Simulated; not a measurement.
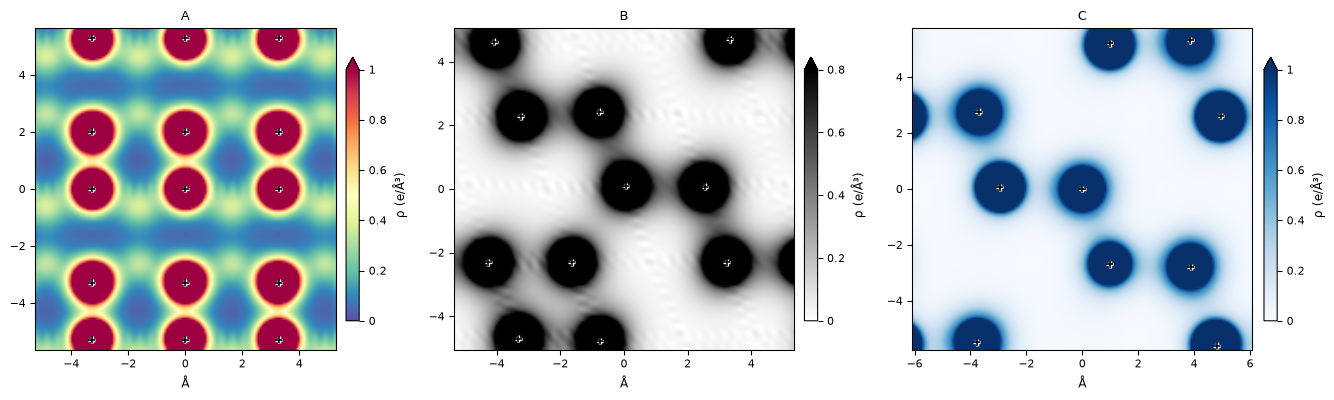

The valence electron density of 3 systems, each on a plane through atoms (crosses mark nuclei in the plane).

The calculation used DFT PBE, scalar-relativistic, plane waves, PAW.

System 1: Cd₁₄Te₁₆As (cell charge −1, with a compensating background) (cell with a defect), the (001) plane of the calculation cell. The program warned that a starting moment wasn't kept; spin-polarised, but the moments vanished.

System 2: ZnO, the (010) plane of the conventional cell. Space group P6₃mc.

```
CELL_PARAMETERS angstrom
3.27949 0.00000 0.00000
-1.63974 2.84012 0.00000
0.00000 0.00000 5.29327
ATOMIC_POSITIONS crystal
Zn 0.33333 0.66667 0.49997
Zn 0.66667 0.33333 0.99997
O 0.66667 0.33333 0.37904
O 0.33333 0.66667 0.87904
```

System 3: Ge (cell with a defect), the (100) plane of the calculation cell. 

Which map belongs to which system?

Answer. Panel A is system 2, ZnO: the plane holds Zn and O. Zn–O (2.01 Å): the density is about 0.57 e/Å³ at the midpoint. Panel B is system 3, Ge: the plane holds Ge. Ge–Ge (2.47 Å): ρ at the midpoint is about 0.48 e/Å³. Panel C is system 1, Cd₁₄Te₁₆As: the plane holds Cd, As and Te. Cd–Te (2.81 Å): the density is about 0.35 e/Å³ at the midpoint.

Wall time of the runs: PBE cell relaxation (4 atoms), 32 s on 2 threads; PBE relaxation (2 runs, 31 to 33 atoms), 3.6 to 13 min each on 4 to 8 threads. They ran on various AMD EPYC and Intel Xeon processors. The times give a sense of scale, and aren't a controlled comparison. The hosts were shared, and the program was a development build.
